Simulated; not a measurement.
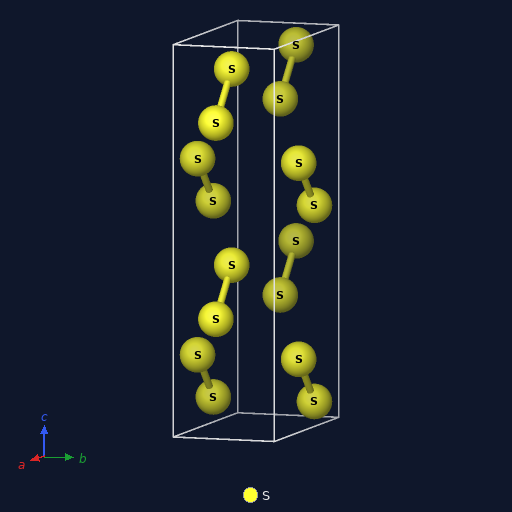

System: S, space group P4_2/mnm (No. 136). The picture shows the cell.

Structure:
```xyz
8
Lattice="0.0000 -5.4763 0.0000 0.0000 0.0000 -2.9603 10.9525 0.0000 0.0000" Properties=species:S:1:pos:R:3 pbc="T T T"
S     3.4355   -0.6718   -1.4801
S     8.9117   -0.6718   -1.4801
S    10.2552   -4.8045   -1.4801
S     4.7790   -4.8045   -1.4801
S     0.6973   -2.0664    0.0000
S     6.1736   -2.0664    0.0000
S     2.0408   -3.4099    0.0000
S     7.5171   -3.4099    0.0000
```

Method: rigid slide of a crystal across a plane by tilting cell vector c, one fault a cell, unrelaxed, by plane-wave density functional theory with PAW datasets, free energies less that of the undisturbed cell; scalar-relativistic. Level: PBE with D3(BJ), no spin polarisation.

wave cutoff 420 eV; k mesh 9×16×5; occupations Gaussian; smearing width 0.15 eV; k shift (0, 0, 0) (mesh steps); start relaxed; height of the cut 0 (fraction of cell vector c); slip vector (1, -1) (multiples of cell vectors a and b).

The points at slip 0.6 and 0.8 follow from computed ones by symmetry.

What does the calculation give for the fault energy and shear traction against slip? The slip takes the values 0.0, 0.1, 0.2, 0.3, 0.4, 0.6, 0.8.

The highest fault energy among the points, a lower bound to the barrier to rigid slip along this vector, is 6640 mJ/m² at slip 0.4; no local minimum, hence no metastable fault, shows among the points. The shear traction goes from 0 GPa at slip 0.0 to −19 GPa at 0.8, not monotonically, with a high of 107 GPa at 0.4 and a low of −107 GPa at 0.6.

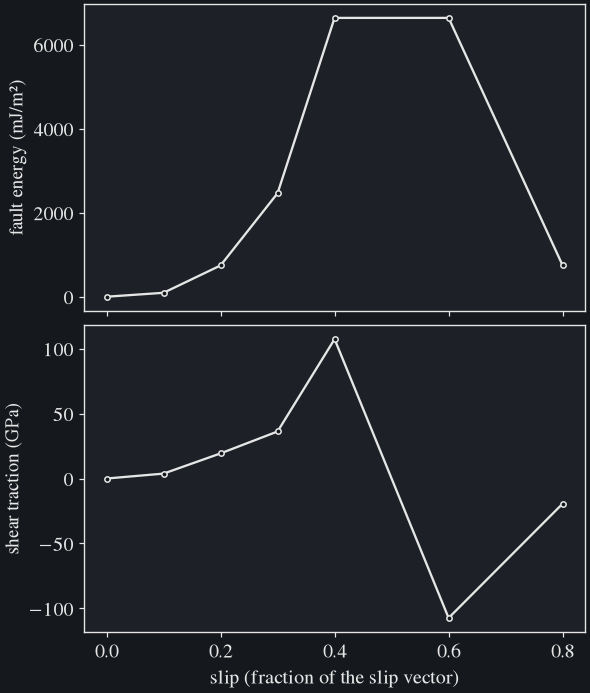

Timing: 5 of the runs behind this (PBE+D3(BJ) single point; inputs of 8 atoms) took 11 to 57 s of wall time each (median 48 s), on 2 threads of Intel Xeon Platinum 8581C (Emerald Rapids). Launch command: `dft run input.yaml --threads 2 --pin off --max-ram 5120MiB --backend cpu --events-out ev --progress --plain --runs-dir out`. The hosts were shared, and the program was a development build.
